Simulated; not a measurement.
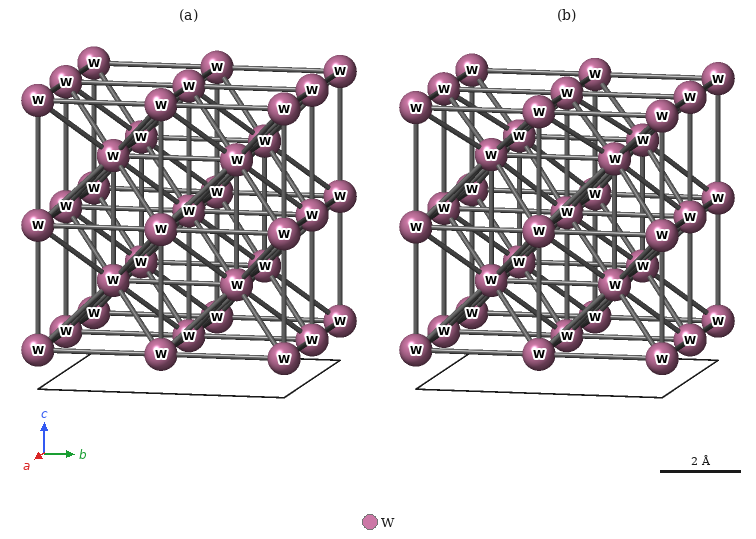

The structure of a slab of composition W (cut from the Im-3m phase) before (left) and after (right) a constrained relaxation, at one scale.

The picture is a ball-and-stick view of the cell of the calculation, outlined in the plane, without the vacuum (origin shifted), seen slightly off an axis.

Case: clean slab, lower planes held. The slab is the (1 0 0) face of W. 8 atoms are held fixed.

Computed with DFT PBE, scalar-relativistic, plane waves, PAW. Settings: plane-wave cutoff 420 eV; k-point mesh 3 × 3 × 1; occupations gaussian; smearing width 0.1 eV; no spin polarisation; dipole correction; atoms relaxed in a fixed cell; force threshold 0.03 eV/Å; at most 70 steps.

> Describe what moved and what it gained.

The largest moves, 0.18 Å, are those of W atoms. The cell doesn't change. Some distances before and after: W–W 3.184 → 3.045 Å, W–W 2.757 → 2.643 Å, W–W 3.184 → 3.140 Å, W–W 2.757 → 2.797 Å. Over 4 accepted moves (5 points after the start) the energy falls by 0.679 eV per cell of the calculation. Largest force component left free by the constraints: 1.6 eV/Å at the start, 0.018 eV/Å at the end. 1 step only repeated the SCF at the same geometry. Cost: 84 s on 4 threads of Arm Neoverse V2, with other jobs on the host, peak memory 2 GiB.
